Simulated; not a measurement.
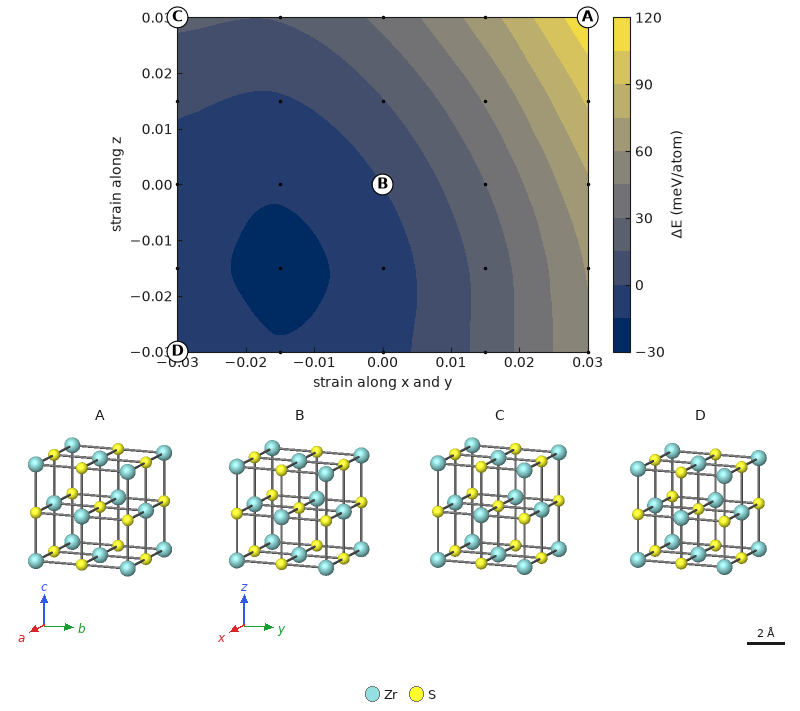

A scan of a crystal of ZrS (Fm-3m): the cell is strained equally along x and y and separately along z, with the atoms kept at their fractional coordinates. x, y and z are the Cartesian axes of the input. The map is interpolated between the computed points (dots). The lettered frames are marked on it. Style: ball-and-stick. Shown: the conventional cell (4 times the calculation's cell), slightly off an axis. Lengths and directions refer to the drawn axes.

Computed with DFT PBEsol, scalar-relativistic, plane waves, PAW. Set-up: plane-wave cutoff 420 eV; k-point mesh 16 × 16 × 16; occupations gaussian; smearing width 0.15 eV; no spin polarisation. Energies (free energies at the smearing named) are counted from the cell as listed in its source, which wasn't relaxed.

**What does the map show?**

In pairs of (strain along x and y; strain along z): the lowest computed point lies at (−0.015, −0.015) (−18.0 meV/atom), the highest at (0.030, 0.030) (116.0 meV/atom). The valley is tilted: raising the in-plane strain is made harder by raising the strain along z. Over the ranges scanned the energy rises more along the first axis, the in-plane strain. The pressure runs from −14.9 GPa at (0.030, 0.030) to 7.0 GPa at (−0.030, −0.030). The frames lie at A (0.030, 0.030): 116.0 meV/atom, B (0.000, 0.000): 0.0 meV/atom, C (−0.030, 0.030): 17.7 meV/atom, D (−0.030, −0.030): −3.0 meV/atom.

Timing: 25 of the runs behind this (PBEsol single point; inputs of 2 atoms) took 6 to 34 s of wall time each (median 24 s), on one thread of Arm Neoverse V1 or Intel Xeon at 2.5 GHz (Skylake/Cascade Lake). Launch command: `dft run input.yaml --threads 1 --pin off --max-ram 2560MiB --backend cpu --events-out ev --progress --plain --runs-dir out`. The hosts were shared, so the times are rough. The program was a development build.
